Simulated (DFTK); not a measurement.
# MgSe (P6_3mc) in DFTK: reference runs

Aim: a first look at MgSe with PBEsol, on the cell as given.

Everything below comes from runs of DFTK 0.8.2. Logs are shortened: lines on timing, memory, paths and dates and some standing lists are left out, and cuts for length are marked.

### Step 1. Starting point

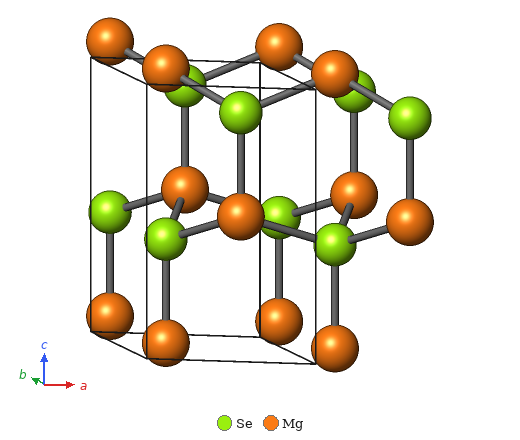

The structure, seen slightly off an axis (selenium green, magnesium orange).

The cell comes from a database or a generator and needn't be the stable form of this composition.

### Step 2. Single point, PBEsol

Input file run.jl:

```julia
using DFTK
using PseudoPotentialData
using Unitful, UnitfulAtomic
using LinearAlgebra, Printf
include("save.jl")
disable_threading()

# lattice vectors are the columns
lattice = austrip(1u"Å") * [  4.2214672133  -2.1107336067            0.0;
                      0.0    3.655897848            0.0;
                      0.0            0.0     6.81671783]
symbols   = [:Se, :Se, :Mg, :Mg]
positions = [[0.3333333333, 0.6666666667, 0.37668776],
             [0.6666666667, 0.3333333333, 0.87668776],
             [0.3333333333, 0.6666666667, 0.99831224],
             [0.6666666667, 0.3333333333, 0.49831224]]
pseudopotentials = PseudoFamily("dojo.nc.sr.pbesol.v0_4_1.standard.upf")
elements = Dict(s => ElementPsp(s, pseudopotentials) for s in unique(symbols))
atoms    = [elements[s] for s in symbols]

build_model(lattice, positions; symmetries=true) =
    model_DFT(lattice, atoms, positions;
              functionals=PBEsol(),
              temperature=austrip(0.05u"eV"),
              smearing=Smearing.FermiDirac(),
              symmetries)
Ecut  = 43.0  # hartree
kgrid = [7, 7, 4]
tol   = 1e-6
to_GPa = ustrip(uconvert(u"GPa", 1u"hartree/bohr^3"))

model = build_model(lattice, positions)
basis = PlaneWaveBasis(model; Ecut, kgrid)
display(basis)
scfres = self_consistent_field(basis;
                               tol,
                               nbandsalg=AdaptiveBands(model; n_bands_converge=33))
display(scfres.energies)
@printf "Fermi level: %.6f eV\n" ustrip(auconvert(u"eV", something(scfres.εF, NaN)))
forces = compute_forces_cart(scfres)
println("Forces (eV/Å)")
for (s, f) in zip(symbols, forces)
    @printf "%-3s %12.6f %12.6f %12.6f\n" s ustrip.(auconvert.(u"eV/Å", f))...
end
stress = compute_stresses_cart(scfres)
println("Stress (GPa)")
display(round.(stress * to_GPa; digits=4))
println("Levels at the first k-point (eV): ", round.(ustrip.(auconvert.(u"eV", scfres.eigenvalues[1][1:scfres.n_bands_converge])); digits=4))
save_scf!(scfres; forces, stress)
```

Potentials or basis: dojo.nc.sr.pbesol.v0_4_1.standard.upf (PBEsol).

On the command line:

```console
julia --threads=1 run.jl  # save.jl only writes the numbers to a file and isn't shown; printed stress counts tension as positive; times include loading and compiling
```

Standard output:

```text
PlaneWaveBasis discretization:

    Ecut                 : 43.0 Ha
    fft_size             : (50, 50, 80), 200000 total points
    kgrid                : MonkhorstPack([7, 7, 4])
    num.   red. kpoints  : 196
    num. irred. kpoints  : 32

    Discretized Model(gga_x_pbe_sol+gga_c_pbe_sol, 3D):
        lattice (in Bohr)    : [7.97742   , -3.98871  , 0         ]
                               [0         , 6.90865   , 0         ]
                               [0         , 0         , 12.8817   ]
        unit cell volume     : 709.95 Bohr³

        atoms                : Mg₂Se₂
        pseudopot. family    : PseudoFamily("dojo.nc.sr.pbesol.v0_4_1.standard.upf")

        num. electrons       : 52
        spin polarization    : none
        temperature          : 0.0018375 Ha
        smearing             : DFTK.Smearing.FermiDirac()

        terms                : Kinetic()
                               AtomicLocal()
                               AtomicNonlocal()
                               Ewald(nothing)
                               PspCorrection()
                               Hartree()
                               Xc(gga_x_pbe_sol, gga_c_pbe_sol)
                               Entropy()
n     Energy            log10(ΔE)   log10(Δρ)   Diag   Δtime
---   ---------------   ---------   ---------   ----   ------
  1   -360.9917387843                   -0.88    5.0    46.3s
  2   -361.0081167551       -1.79       -1.48    1.1    19.7s
  3   -361.0088016853       -3.16       -1.94    3.1    28.1s
  4   -361.0088220628       -4.69       -2.72    1.4    19.3s
  5   -361.0088253981       -5.48       -3.17    3.6    29.7s
  6   -361.0088254987       -7.00       -3.89    2.0    19.3s
  7   -361.0088255186       -7.70       -4.25    3.5    30.0s
  8   -361.0088255190       -9.43       -5.17    1.6    20.0s
  9   -361.0088255190      -10.28       -5.36    3.8    30.0s
 10   -361.0088255190      -11.70       -6.09    1.0    17.7s
Energy breakdown (in Ha):
    Kinetic             224.4407558
    AtomicLocal         -345.8501501
    AtomicNonlocal      -141.1793019
    Ewald               -167.8021013
    PspCorrection       5.6194341
    Hartree             127.3524891
    Xc                  -63.5899513
    Entropy             -0.0000000

    total               -361.008825519022
Fermi level: 2.680670 eV
Forces (eV/Å)
Se      0.000004     0.000002     0.012456
Se     -0.000000     0.000004     0.012456
Mg      0.000004     0.000002    -0.009529
Mg     -0.000000     0.000004    -0.009529
Stress (GPa)
3×3 StaticArraysCore.SMatrix{3, 3, Float64, 9} with indices SOneTo(3)×SOneTo(3):
 0.2158   0.0      0.0
 0.0      0.2158  -0.0
 0.0     -0.0      0.288
Levels at the first k-point (eV): [-72.7148, -72.7148, -44.267, -44.267, -44.2669, -44.2669, -44.266, -44.2657, -44.2606, -44.2606, -44.2605, -44.2605, -39.674, -39.6722, -39.6707, -39.6707, -39.6704, -39.6704, -10.2769, -9.6929, -1.8645, 0.922, 0.922, 1.3646, 1.3646, 1.4249, 3.9364, 5.2558, 8.1663, 8.1663, 8.7268, 9.2018, 9.2018]
```

It took 7.5 min on 1 thread of Intel Xeon at 2.70GHz, shared host; peak memory 3.1 GiB.

Results:

```
Free energy            : -9823.5506 eV
Pressure               : -0.2 GPa
Largest force          : 0.012 eV/Å
Band gap on the k mesh : 2.51 eV, direct
```

Forces on the atoms (eV/Å):
```
Se   0.000  0.000  0.012
Se   0.000  0.000  0.012
Mg   0.000  0.000 -0.010
Mg   0.000  0.000 -0.010
```

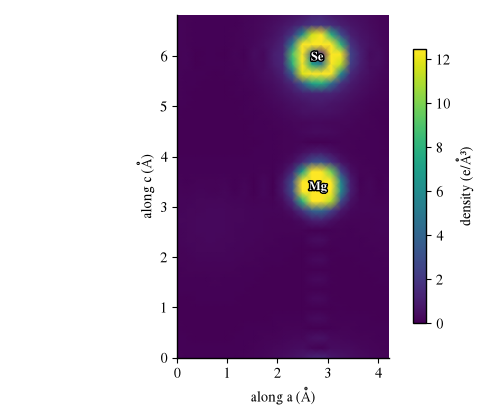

Electron density as the program wrote it (valence pseudo-density) in the ac plane at y = 0.333 (fractional), which holds Se and Mg.
